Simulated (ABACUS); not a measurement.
Band-structure run of KCl

- system: KCl (2 atoms in the cell)
- method: Kohn-Sham DFT of a periodic cell, LDA, PseudoDojo NC SR 0.4.1 LDA standard, no spin polarisation (ABACUS 3.10.1)

The structure derives from an entry of the Crystallography Open Database. It belongs to a series of runs on one base structure; here: bands on the converged density.

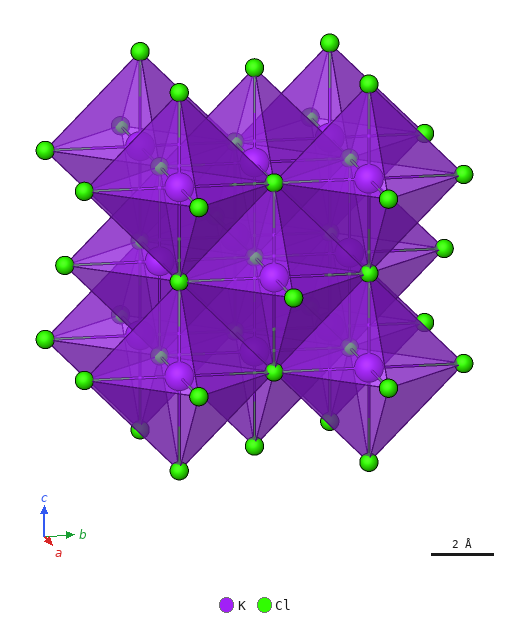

The structure (polyhedral view of the cell 4 times as large as that of the calculation, set on its symmetry axes, seen slightly off an axis; polyhedra are completed across the faces of the cell).

Results in brief:

- outcome: converged
- space group (tolerance 0.01 Å): Fm-3m (225)
- electrons treated: 16
- Fermi energy of the self-consistent step: 3.251 eV
- gap on the band path: 4.74 eV
- hardware: 4 threads of Intel Xeon (Sapphire Rapids), 16 GiB of memory available, shared host
- wall time: 16 s (CPU time 64 s)
- peak memory: 0.48 GiB

Input file:
```
INPUT_PARAMETERS
suffix              KCl
calculation         nscf
basis_type          pw
pseudo_dir          ./
symmetry            -1
dft_functional      pz
ecutwfc             73.0
pseudo_rcut         10
nspin               1
nbands              18
ks_solver           dav
smearing_method     fd
smearing_sigma      0.00367493
scf_thr             1e-08
scf_nmax            100
mixing_type         broyden
mixing_beta         0.7
init_chg            file
pw_diag_thr         1e-07
out_band            1
kpar                4
```

File STRU:
```
ATOMIC_SPECIES
K 39.0983 K.upf
Cl 35.4500 Cl.upf

LATTICE_CONSTANT
1.8897261246

LATTICE_VECTORS
-3.1464700000 0.0000000000 3.1464700000
0.0000000000 3.1464700000 3.1464700000
-3.1464700000 3.1464700000 0.0000000000

ATOMIC_POSITIONS
Direct

K
0.0
1
0.0000000000 0.0000000000 0.0000000000 1 1 1

Cl
0.0
1
0.5000000000 0.5000000000 0.5000000000 1 1 1
```

File KPT:
```
K_POINTS
12
Line
0.00000000 0.00000000 0.00000000 10 // G
0.50000000 0.00000000 0.50000000 10 // X
0.50000000 0.25000000 0.75000000 10 // W
0.37500000 0.37500000 0.75000000 10 // K
0.00000000 0.00000000 0.00000000 10 // G
0.50000000 0.50000000 0.50000000 10 // L
0.62500000 0.25000000 0.62500000 10 // U
0.50000000 0.25000000 0.75000000 10 // W
0.50000000 0.50000000 0.50000000 10 // L
0.37500000 0.37500000 0.75000000 1 // K
0.62500000 0.25000000 0.62500000 10 // U
0.50000000 0.00000000 0.50000000 1 // X
```

Launch command:
```bash
OMP_NUM_THREADS=1 mpirun -np 4 abacus > log
```

The program's output:
```
ABACUS v3.10.1

               Atomic-orbital Based Ab-initio Computation at UStc

 ------------------------------------------------------------------------------------

 READING GENERAL INFORMATION
                           global_out_dir = OUT.KCl/
                           global_in_card = INPUT
                               pseudo_dir = ./
                              orbital_dir =
                                    DSIZE = 4
                                    GSIZE = 1

 READING UNITCELL INFORMATION
                                    ntype = 2
                  lattice constant (Bohr) = 1.88973
              lattice constant (Angstrom) = 1

 READING ATOM TYPE 1
                               atom label = K
                      L=0, number of zeta = 1
                      L=1, number of zeta = 1
                      L=2, number of zeta = 1
             number of atom for this type = 1

 READING ATOM TYPE 2
                               atom label = Cl
                      L=0, number of zeta = 1
                      L=1, number of zeta = 1
                      L=2, number of zeta = 1
             number of atom for this type = 1

                        TOTAL ATOM NUMBER = 2
DIRECT COORDINATES
    atom                   x                   y                   z     mag                  vx                  vy                  vz
taud_K1            0.0000000000        0.0000000000        0.0000000000  0.0000        0.0000000000        0.0000000000        0.0000000000
taud_Cl1            0.5000000000        0.5000000000        0.5000000000  0.0000        0.0000000000        0.0000000000        0.0000000000

                          Volume (Bohr^3) = 420.434
                             Volume (A^3) = 62.3018

 Lattice vectors: (Cartesian coordinate: in unit of a_0)
             -3.14647                  +0            +3.14647
                   +0            +3.14647            +3.14647
             -3.14647            +3.14647                  +0
 Reciprocal vectors: (Cartesian coordinate: in unit of 2 pi/a_0)
            -0.158908           -0.158908           +0.158908
            +0.158908           +0.158908           +0.158908
            -0.158908           +0.158908           -0.158908
 The esolver type has been set to : ksdft_pw

                PAO radial cut off (Bohr) = 10

 Read in pseudopotential file is K.upf
                     pseudopotential type = NC
          exchange-correlation functional = SLAPWNOGXNOGC
                 nonlocal core correction = 1
                        valence electrons = 9
                                     lmax = 2
                           number of zeta = 3
                     number of projectors = 6
                           L of projector = 0
                           L of projector = 0
                           L of projector = 1
                           L of projector = 1
                           L of projector = 2
                           L of projector = 2
 XC functional updated to : pz
          exchange-correlation functional = PZ
                PAO radial cut off (Bohr) = 10

 Read in pseudopotential file is Cl.upf
                     pseudopotential type = NC
          exchange-correlation functional = SLAPWNOGXNOGC
                 nonlocal core correction = 1
                        valence electrons = 7
                                     lmax = 2
                           number of zeta = 2
                     number of projectors = 6
                           L of projector = 0
                           L of projector = 0
                           L of projector = 1
                           L of projector = 1
                           L of projector = 2
                           L of projector = 2
 XC functional updated to : pz
          exchange-correlation functional = PZ
     initial pseudo atomic orbital number = 9

 SETUP THE ELECTRONS NUMBER
             electron number of element K = 9
       total electron number of element K = 9
            electron number of element Cl = 7
      total electron number of element Cl = 7
            AUTOSET number of electrons:  = 16
                           occupied bands = 8
                                   NBANDS = 18
                                   NLOCAL = 18

%%%%%%%%%%%%%%%%%%%%%%%%%%%%%%%%%%%%%%%%%%%%%%%%%%%%%%%%%%%%%%%%%%%%%%%%%%%%%%%%%%%%%%%%%%%%%%%%%%%%%%%%%%
 Warning: the number of valence electrons in pseudopotential > 1 for K: [Ar] 4s1
 Pseudopotentials with additional electrons can yield (more) accurate outcomes, but may be less efficient.
 If you're confident that your chosen pseudopotential is appropriate, you can safely ignore this warning.
%%%%%%%%%%%%%%%%%%%%%%%%%%%%%%%%%%%%%%%%%%%%%%%%%%%%%%%%%%%%%%%%%%%%%%%%%%%%%%%%%%%%%%%%%%%%%%%%%%%%%%%%%%

 SETUP THE PLANE WAVE BASIS
 energy cutoff for charge/potential (unit:Ry) = 292
            fft grid for charge/potential = [ 45, 45, 45 ]
                        fft grid division = [ 1, 1, 1 ]
        big fft grid for charge/potential = [ 45, 45, 45 ]
                                     nbxx = 91125
                                     nrxx = 91125

 SETUP PLANE WAVES FOR CHARGE/POTENTIAL
                    number of plane waves = 35557
                         number of sticks = 1417

 PARALLEL PW FOR CHARGE/POTENTIAL
     PROC   COLUMNS(POT)             PW
        1           1417          35557
 --------------- sum -------------------
        1           1417          35557
                            number of |g| = 351
                                  max |g| = 26.3629
                                  min |g| = 0

----------- Double Check Mixing Parameters Begin ------------
mixing_type: broyden
mixing_beta: 0.7
mixing_gg0: 1
mixing_gg0_min: 0.1
mixing_ndim: 8
----------- Double Check Mixing Parameters End ------------

 SETUP K-POINTS
                                    nspin = 1
                                   nkstot = 102
K-POINTS DIRECT COORDINATES
 KPOINTS    DIRECT_X    DIRECT_Y    DIRECT_Z  WEIGHT
       1  0.00000000  0.00000000  0.00000000  1.0000
       2  0.05000000  0.00000000  0.05000000  1.0000
       3  0.10000000  0.00000000  0.10000000  1.0000
       4  0.15000000  0.00000000  0.15000000  1.0000
       5  0.20000000  0.00000000  0.20000000  1.0000
       6  0.25000000  0.00000000  0.25000000  1.0000
       7  0.30000000  0.00000000  0.30000000  1.0000
       8  0.35000000  0.00000000  0.35000000  1.0000
       9  0.40000000  0.00000000  0.40000000  1.0000
      10  0.45000000  0.00000000  0.45000000  1.0000
      11  0.50000000  0.00000000  0.50000000  1.0000
      12  0.50000000  0.02500000  0.52500000  1.0000
      13  0.50000000  0.05000000  0.55000000  1.0000
      14  0.50000000  0.07500000  0.57500000  1.0000
      15  0.50000000  0.10000000  0.60000000  1.0000
      16  0.50000000  0.12500000  0.62500000  1.0000
      17  0.50000000  0.15000000  0.65000000  1.0000
      18  0.50000000  0.17500000  0.67500000  1.0000
      19  0.50000000  0.20000000  0.70000000  1.0000
      20  0.50000000  0.22500000  0.72500000  1.0000
      21  0.50000000  0.25000000  0.75000000  1.0000
      22  0.48750000  0.26250000  0.75000000  1.0000
      23  0.47500000  0.27500000  0.75000000  1.0000
      24  0.46250000  0.28750000  0.75000000  1.0000
      25  0.45000000  0.30000000  0.75000000  1.0000
      26  0.43750000  0.31250000  0.75000000  1.0000
      27  0.42500000  0.32500000  0.75000000  1.0000
      28  0.41250000  0.33750000  0.75000000  1.0000
      29  0.40000000  0.35000000  0.75000000  1.0000
      30  0.38750000  0.36250000  0.75000000  1.0000
[... 72 further k points ...]

           k-point number in this process = 26
       minimum distributed K point number = 25

[... K-POINTS CARTESIAN COORDINATES: 26 rows ...]

[... K-POINTS DIRECT COORDINATES: 26 rows ...]

 SETUP PLANE WAVES FOR WAVE FUNCTIONS
     energy cutoff for wavefunc (unit:Ry) = 73
              fft grid for wave functions = [ 45, 45, 45 ]
                    number of plane waves = 5329
                         number of sticks = 409

 PARALLEL PW FOR WAVE FUNCTIONS
     PROC   COLUMNS(POT)             PW
        1            409           5329
 --------------- sum -------------------
        1            409           5329

 SETUP NONLOCAL PSEUDOPOTENTIALS IN PLANE WAVE BASIS
 K non-local projectors:
 projector 1 L=0
 projector 2 L=0
 projector 3 L=1
 projector 4 L=1
 projector 5 L=2
 projector 6 L=2
 Cl non-local projectors:
 projector 1 L=0
 projector 2 L=0
 projector 3 L=1
 projector 4 L=1
 projector 5 L=2
 projector 6 L=2
      TOTAL NUMBER OF NONLOCAL PROJECTORS = 36

 Init Non-Local PseudoPotential table :
 Init Non-Local-Pseudopotential done.

                                     npwx = 4477

 Make real space PAO into reciprocal space.
       max mesh points in Pseudopotential = 1001
     dq(describe PAO in reciprocal space) = 0.01
                                    max q = 1030

 number of pseudo atomic orbitals for K is 3
WARNING: norm of atomic wavefunction # 3 of atomic type K is 0.991931, renormalized

 number of pseudo atomic orbitals for Cl is 2

 -------------------------------------------
 NONSELF-CONSISTENT
 -------------------------------------------
                                 init_chg = file
 try to read charge from file
 Read in the charge density: OUT.KCl//KCl-CHARGE-DENSITY.restart

 PW ALGORITHM --------------- ION=   1  ELEC=   1--------------------------------
 k(1/102) Iter steps (avg)=21 threshold=1e-07
 k(2/102) Iter steps (avg)=29 threshold=1e-07
 k(3/102) Iter steps (avg)=17 threshold=1e-07
 k(4/102) Iter steps (avg)=16 threshold=1e-07
 k(5/102) Iter steps (avg)=17 threshold=1e-07
 k(6/102) Iter steps (avg)=19 threshold=1e-07
 k(7/102) Iter steps (avg)=21 threshold=1e-07
 k(8/102) Iter steps (avg)=24 threshold=1e-07
 k(9/102) Iter steps (avg)=32 threshold=1e-07
 k(10/102) Iter steps (avg)=25 threshold=1e-07
 k(11/102) Iter steps (avg)=27 threshold=1e-07
 k(12/102) Iter steps (avg)=37 threshold=1e-07
 k(13/102) Iter steps (avg)=54 threshold=1e-07
 k(14/102) Iter steps (avg)=23 threshold=1e-07
 k(15/102) Iter steps (avg)=26 threshold=1e-07
 k(16/102) Iter steps (avg)=25 threshold=1e-07
 k(17/102) Iter steps (avg)=23 threshold=1e-07
 k(18/102) Iter steps (avg)=26 threshold=1e-07
 k(19/102) Iter steps (avg)=27 threshold=1e-07
 k(20/102) Iter steps (avg)=26 threshold=1e-07
 k(21/102) Iter steps (avg)=27 threshold=1e-07
 k(22/102) Iter steps (avg)=25 threshold=1e-07
 k(23/102) Iter steps (avg)=30 threshold=1e-07
 k(24/102) Iter steps (avg)=25 threshold=1e-07
 k(25/102) Iter steps (avg)=24 threshold=1e-07
 k(26/102) Iter steps (avg)=27 threshold=1e-07
[... levels at 26 k points of this process ...]

 Density error is 0.00000000000
                          Error Threshold = 1.00000000000e-07
----------------------------------------------------------
     Energy           Rydberg                 eV
----------------------------------------------------------
 E_KohnSham     -92.9201807362       -1264.2439172024
 E_KS(sigma->0) -92.9201807362       -1264.2439172024
 E_Harris       -92.9201807362       -1264.2439172024
 E_band         -9.8223775335        -133.6403023632
 E_one_elec     -29.5724258193       -402.3534948251
 E_Hartree      19.7163721205        268.2550047271
 E_xc           -21.3972469921       -291.1244806066
 E_Ewald        -61.6668800452       -839.0209464978
 E_entropy(-TS) 0.0000000000         0.0000000000
 E_descf        0.0000000000         0.0000000000
 E_exx          0.0000000000         0.0000000000
 E_Fermi        0.2399540440         3.2647422559
----------------------------------------------------------

 charge density convergence is achieved
 final etot is -1264.2439172 eV
 EFERMI = 3.2647422559 eV

 STATE ENERGY(eV) AND OCCUPATIONS    NSPIN == 1
 1/26 kpoint (Cartesian) = 0.0000 0.0000 0.0000 (4477 pws)
       1       -26.2355      0.0196078
       2       -11.4123      0.0196078
       3       -9.89315      0.0196078
       4       -9.89315      0.0196078
       5       -9.89315      0.0196078
       6       0.635292      0.0196078
       7       0.635292      0.0196078
       8       0.635292      0.0196078
       9        5.37727    8.77563e-21
      10        8.70947    1.00033e-49
      11        8.70947    1.00033e-49
      12        8.70947    1.00033e-49
      13        9.62469    1.12359e-57
      14        9.62469    1.12359e-57
      15        13.0965    7.85223e-88
      16        16.6001        0.00000
      17        16.6001        0.00000
      18        16.6001        0.00000

 2/26 kpoint (Cartesian) = -0.015891 0.0000 0.0000 (4445 pws)
       1       -26.2352      0.0196078
       2       -11.4191      0.0196078
       3       -9.89462      0.0196078
       4       -9.89462      0.0196078
       5       -9.88243      0.0196078
       6       0.578954      0.0196078
       7       0.627474      0.0196078
       8       0.627474      0.0196078
       9        5.46426    1.54046e-21
      10        8.62768    5.13458e-49
      11        8.77569    2.66028e-50
      12        8.77569    2.66028e-50
      13        9.64497    7.49026e-58
      14        9.69603    2.69726e-58
      15        13.2360    4.82017e-89
      16        16.3663        0.00000
      17        16.3663        0.00000
      18        16.6194        0.00000

 3/26 kpoint (Cartesian) = -0.031782 0.0000 0.0000 (4448 pws)
       1       -26.2340      0.0196078
       2       -11.4360      0.0196078
       3       -9.89890      0.0196078
       4       -9.89890      0.0196078
       5       -9.85567      0.0196078
       6       0.433244      0.0196078
       7       0.605482      0.0196078
       8       0.605482      0.0196078
       9        5.70270    1.30794e-23
      10        8.41272    3.78127e-47
      11        8.97114    5.33625e-52
      12        8.97114    5.33625e-52
      13        9.70474    2.26646e-58
      14        9.90080    4.49078e-60
      15        13.6193        0.00000
      16        15.8787        0.00000
      17        15.8787        0.00000
      18        16.3561        0.00000

 4/26 kpoint (Cartesian) = -0.047672 0.0000 0.0000 (4456 pws)
       1       -26.2323      0.0196078
       2       -11.4542      0.0196078
       3       -9.90559      0.0196078
       4       -9.90559      0.0196078
       5       -9.82624      0.0196078
       6       0.250173      0.0196078
       7       0.573207      0.0196078
       8       0.573207      0.0196078
       9        6.04363    1.42990e-26
      10        8.12621    1.16484e-44
      11        9.28645    9.73937e-55
      12        9.28645    9.73936e-55
      13        9.80073    3.32293e-59
      14        10.2074    9.75639e-63
      15        14.1668        0.00000
      16        15.2806        0.00000
      17        15.3395        0.00000
      18        15.3395        0.00000

 5/26 kpoint (Cartesian) = -0.063563 0.0000 0.0000 (4424 pws)
       1       -26.2302      0.0196078
       2       -11.4644      0.0196078
       3       -9.91404      0.0196078
       4       -9.91404      0.0196078
       5       -9.80947      0.0196078
       6      0.0803415      0.0196078
       7       0.535743      0.0196078
       8       0.535743      0.0196078
       9        6.44211    4.94476e-30
      10        7.82118    5.19677e-42
      11        9.70646    2.18982e-58
      12        9.70646    2.18982e-58
      13        9.92721    2.64834e-60
      14        10.5531    9.68708e-66
      15        14.2538        0.00000
      16        14.7823        0.00000
      17        14.8235        0.00000
      18        14.8235        0.00000

 6/26 kpoint (Cartesian) = -0.079454 0.0000 0.0000 (4432 pws)
       1       -26.2278      0.0196078
       2       -11.4596      0.0196078
       3       -9.92346      0.0196078
       4       -9.92346      0.0196078
       5       -9.81687      0.0196078
       6     -0.0431072      0.0196078
       7       0.498071      0.0196078
       8       0.498071      0.0196078
       9        6.86966    9.56142e-34
      10        7.53192    1.69131e-39
      11        10.0755    1.36422e-61
      12        10.2095    9.35791e-63
      13        10.2095    9.35790e-63
      14        10.8394    3.16105e-68
      15        13.3229        0.00000
      16        14.3687        0.00000
      17        14.3687        0.00000
      18        15.3484        0.00000

[... levels at 20 further k points ...]

 --------------------------------------------
 !FINAL_ETOT_IS -1264.243917202439 eV
 --------------------------------------------

 Output bands in file: OUT.KCl/BANDS_1.dat
```

Standard output:
```
ABACUS v3.10.1

               Atomic-orbital Based Ab-initio Computation at UStc

 dft_functional readin is: pz
 dft_functional in pseudopot file is: SLAPWNOGXNOGC
 Please make sure this is what you need
 dft_functional readin is: pz
 dft_functional in pseudopot file is: SLAPWNOGXNOGC
 Please make sure this is what you need

%%%%%%%%%%%%%%%%%%%%%%%%%%%%%%%%%%%%%%%%%%%%%%%%%%%%%%%%%%%%%%%%%%%%%%%%%%%%%%%%%%%%%%%%%%%%%%%%%%%%%%%%%
 Warning: the number of valence electrons in pseudopotential > 1 for K: [Ar] 4s1
 Pseudopotentials with additional electrons can yield (more) accurate outcomes, but may be less efficient.
 If you're confident that your chosen pseudopotential is appropriate, you can safely ignore this warning.
%%%%%%%%%%%%%%%%%%%%%%%%%%%%%%%%%%%%%%%%%%%%%%%%%%%%%%%%%%%%%%%%%%%%%%%%%%%%%%%%%%%%%%%%%%%%%%%%%%%%%%%%%

 UNIFORM GRID DIM        : 45 * 45 * 45
 UNIFORM GRID DIM(BIG)   : 45 * 45 * 45
 ---------------------------------------------------------
 ---------------------------------------------------------
 SPIN    KPOINTS         PROCESSORS  THREADS
 1       102             4           4
 ---------------------------------------------------------
 Use plane wave basis
 ---------------------------------------------------------
 ELEMENT NATOM       XC
 K       1
 Cl      1
 ---------------------------------------------------------
 Initial plane wave basis and FFT box
 ---------------------------------------------------------
 -------------------------------------------
 NONSELF-CONSISTENT :
 -------------------------------------------
 START CHARGE      : file
 ITER       ETOT/eV          EDIFF/eV         DRHO     TIME/s
 DA1     -1.26424392e+03   0.00000000e+00   0.0000e+00  15.43
```
